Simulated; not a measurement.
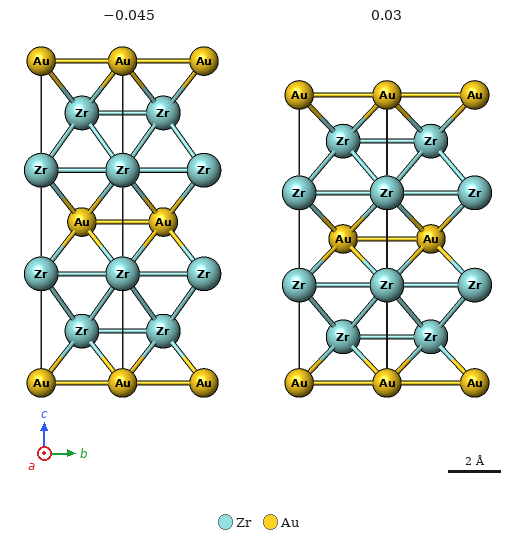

A crystal of Zr2Au (set up in I4/mmm), under biaxial strain in the a–b plane (c and atoms relaxed), with energies (extrapolated to zero smearing) counted from the relaxed crystal, which is the row at zero. The picture shows the first and the last member. Style: ball-and-stick. Shown: the cell of the calculation, repeated 1 × 2 × 1 with one cell outlined, along the a axis.

Computed with an electronic-structure code: DFT PBE, scalar-relativistic, plane waves, PAW. Settings: plane-wave cutoff 420 eV; k-point mesh 10 × 10 × 4; occupations gaussian; smearing width 0.1 eV; no spin polarisation; force threshold 0.008 eV/Å.

```json
{"strain": "−0.045", "energy (meV/atom)": "24.13", "a (Å)": "3.160", "c (Å)": "12.500"}
{"strain": "−0.03", "energy (meV/atom)": "11.48", "a (Å)": "3.209", "c (Å)": "12.218"}
{"strain": "−0.015", "energy (meV/atom)": "?", "a (Å)": "?", "c (Å)": "?"}
{"strain": "0.0", "energy (meV/atom)": "0.00", "a (Å)": "3.309", "c (Å)": "11.685"}
{"strain": "0.015", "energy (meV/atom)": "2.50", "a (Å)": "3.358", "c (Å)": "11.439"}
{"strain": "0.03", "energy (meV/atom)": "11.23", "a (Å)": "3.408", "c (Å)": "11.184"}
```

> Estimate the missing row from the others, and compare with the calculation.

A parabola through three neighbouring rows (−0.045, −0.03, 0.0) gives, with Lagrange weights, (−0.3333)(24.13) + (1.0000)(11.48) + (0.3333)(0.00) = 3.44 meV/atom. The calculation gives 3.51 meV/atom (a = 3.259 Å, c = 11.948 Å). The estimate is 0.07 meV/atom too low. From the first member to the last: Zr–Zr 3.160 → 3.408 Å, Au–Au 3.160 → 3.408 Å, Zr–Zr 3.153 → 3.138 Å.

The whole series:

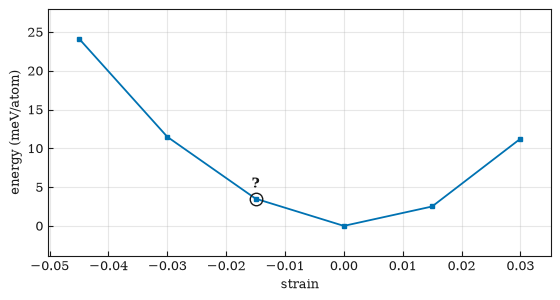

Wall-clock times with 6 atoms in the input, where recorded: PBE single point, 22 s; PBE cell relaxation (5 runs), 96 s to 2.3 min each. They ran on one thread (processor not recorded). The times give a sense of scale, and aren't a controlled comparison. The program was a development build.
